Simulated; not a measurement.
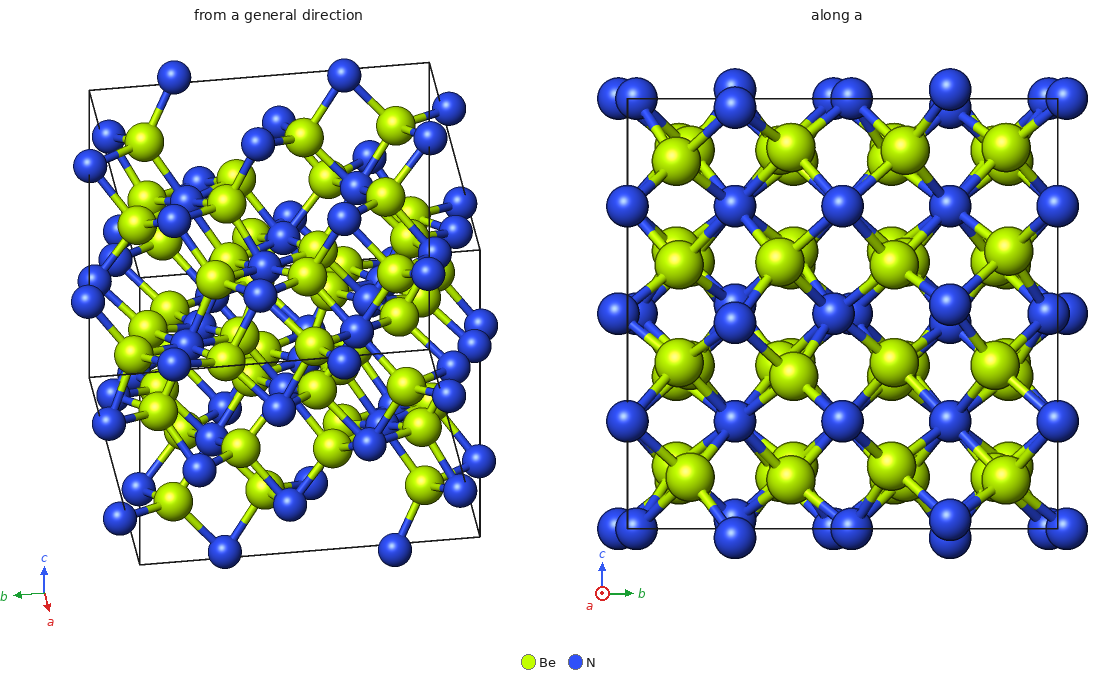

Drawn in the ball-and-stick manner and seen from a general direction and along the a axis. The edges of the conventional unit cell are marked.

Lattice: a = 8.15 Å, b = 8.15 Å, c = 8.15 Å, α = 90.00°, β = 90.00°, γ = 90.00°.

Sticks mark Be–N up to 2.15 Å (cut-off distances).

The composition is Be3N2.

### What kind of lattice is this?

Body-centred cubic.

### How many neighbours does Be have, and of what kind?

Each Be has four N in a distorted tetrahedral arrangement at about 1.7 to 1.8 Å.

### To which atoms is each N bonded?

Six Be at about 1.7 to 1.8 Å.

The starting point was a structure as deposited in the Crystallography Open Database. The atoms were relaxed in a fixed cell with DFT, PBE, plane-wave PAW, scalar-relativistic.

Timing: the run behind this (40 atoms in its input) needed 80 s on one thread of Arm Neoverse V1, with a peak memory of 0.66 GiB. The host was shared, and the program was a development build.
